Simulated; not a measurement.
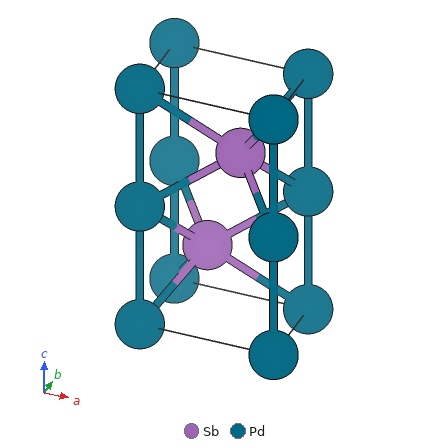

System: SbPd, space group P6_3/mmc (No. 194). The picture shows the conventional cell.

The given structure:
```xyz
4
Lattice="4.1098 0.0000 0.0000 -2.0549 3.5592 0.0000 0.0000 0.0000 5.6376" Properties=species:S:1:pos:R:3 pbc="T T T"
Sb    0.0000    2.3728    1.4094
Sb    2.0549    1.1864    4.2282
Pd    0.0000    0.0000    0.0000
Pd    0.0000    0.0000    2.8188
```

Method: third-order Birch-Murnaghan fit to density functional energies at scaled volumes of the given relaxed cell, shape and atoms relaxed at each volume; energies count from the fitted minimum; plane waves with PAW datasets, Γ-centred k mesh. Level: r2SCAN, no spin polarisation.

- wave cutoff: 500 eV
- k mesh: 12×12×8
- occupations: Gaussian
- smearing width: 0.1 eV

Predict the energy above the minimum and pressure against volume. The volume takes the values 18.142, 18.760, 19.379, 19.997, 20.616, 21.234, 21.853, 22.677 Å³/atom.

A third-order Birch–Murnaghan fit gives V0 = 20.61 Å³/atom, B0 = 115 GPa and B′ = 5.1. The energy above the minimum is 138.1 meV/atom at volume 18.142 Å³/atom and 61.0 meV/atom at 22.677 Å³/atom; the lowest computed point is at volume 20.616 Å³/atom (0.0 meV/atom), in a single well. The pressure falls from 20.45 GPa at volume 18.142 Å³/atom to −8.57 GPa at 22.677 Å³/atom, and changes sign near 20.62 Å³/atom. The solid is metallic at every point.

| volume (Å³/atom) | energy above the minimum (meV/atom) | pressure (GPa) |
| --- | --- | --- |
| 18.142 | 138.1 | 20.45 |
| 18.760 | 72.5 | 13.83 |
| 19.379 | 30.2 | 8.35 |
| 19.997 | 7.1 | 3.80 |
| 20.616 | 0.0 | 0.01 |
| 21.234 | 6.3 | −3.15 |
| 21.853 | 23.7 | −5.76 |
| 22.677 | 61.0 | −8.57 |

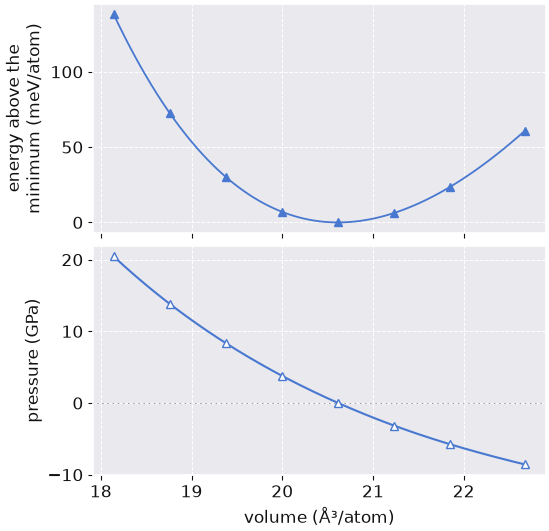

Wall times with 4 atoms in the input, where recorded: r2SCAN fixed-volume relaxation (7 runs), 42 to 73 s each; r2SCAN cell relaxation, 2.3 min. They ran on one thread of virtual AMD Turin (Zen 5). Launch command: `dft run input.yaml --threads 1 --pin off --max-ram 2560MiB --backend cpu --events-out ev --progress --plain --runs-dir out`. This isn't a like-for-like benchmark. The hosts were shared, so the times are rough. The program was a development build.
